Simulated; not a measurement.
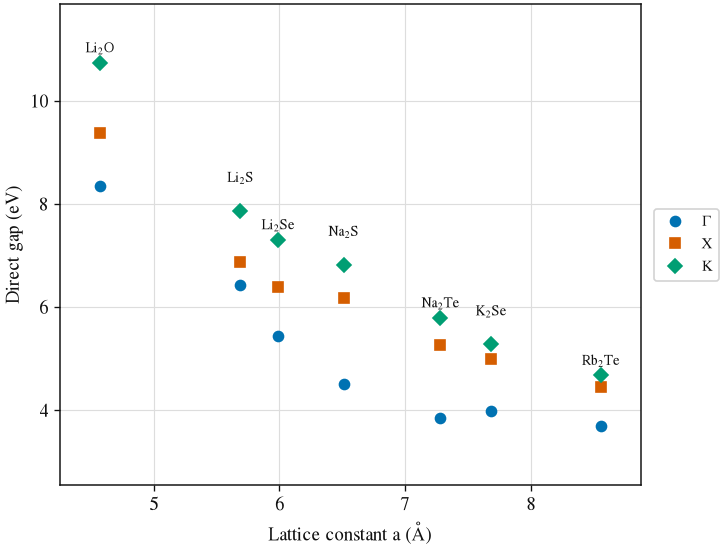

Direct gap at each named k point, for seven antifluorite-type crystals against the lattice constant, each in a cell relaxed with r2SCAN. All by the program with r2SCAN0, without spin-orbit coupling, no moments; potentials: built-in PAW set.

> Does the value at Γ follow the lattice constant?

Loosely: it tends to fall by about 1.2 eV per Å (correlation −0.93). More than one element changes from compound to compound, so size isn't the only cause. The lowest value is 3.68 eV (Rb₂Te) and the highest 8.35 eV (Li₂O).

| compound | a (Å) | k mesh | Γ (eV) | X (eV) | K (eV) | smallest gap found (eV) |
| --- | --- | --- | --- | --- | --- | --- |
| Li₂O | 4.573 | 6×6×6 | 8.35 | 9.36 | 10.74 | 7.84 |
| Li₂S | 5.691 | 6×6×6 | 6.42 | 6.88 | 7.87 | 5.31 |
| Li₂Se | 5.987 | 6×6×6 | 5.43 | 6.37 | 7.30 | 4.78 |
| Na₂S | 6.511 | 6×6×6 | 4.50 | 6.17 | 6.82 | 4.50 |
| Na₂Te | 7.278 | 4×4×4 | 3.85 | 5.26 | 5.78 | 3.85 |
| K₂Se | 7.681 | 4×4×4 | 3.98 | 4.99 | 5.28 | 3.87 |
| Rb₂Te | 8.552 | 4×4×4 | 3.68 | 4.45 | 4.67 | 3.48 |

The PAW data sets were made with another functional. Spin-orbit coupling is left out, which matters for Te and Se. Li₂S, Li₂Se, Na₂Te, K₂Se and Rb₂Te: the k mesh is thin for exact exchange. Na₂Te: the cell comes from a database of computed structures, and whether it is the stable form of this composition wasn't checked. Rb₂Te: the cell was built by a generator and needn't be a form met in nature. In Li₂O, Li₂S, Li₂Se, K₂Se and Rb₂Te the smallest gap is indirect or lies off these points.

Timing: 7 timed runs behind this (r2SCAN0 single point; inputs of 3 atoms) took 45 s to 2.3 min of wall time each (median 67 s), on 2 threads of various AMD EPYC and Arm Neoverse processors (where recorded), plus one NVIDIA H100 GPU for one of the runs. Launch command of the longest: `dft run input.yaml --threads 2 --pin off --max-ram 2211MiB --backend cpu --events-out ev --progress --plain --runs-dir out`. Some hosts were shared, and the program was a development build.
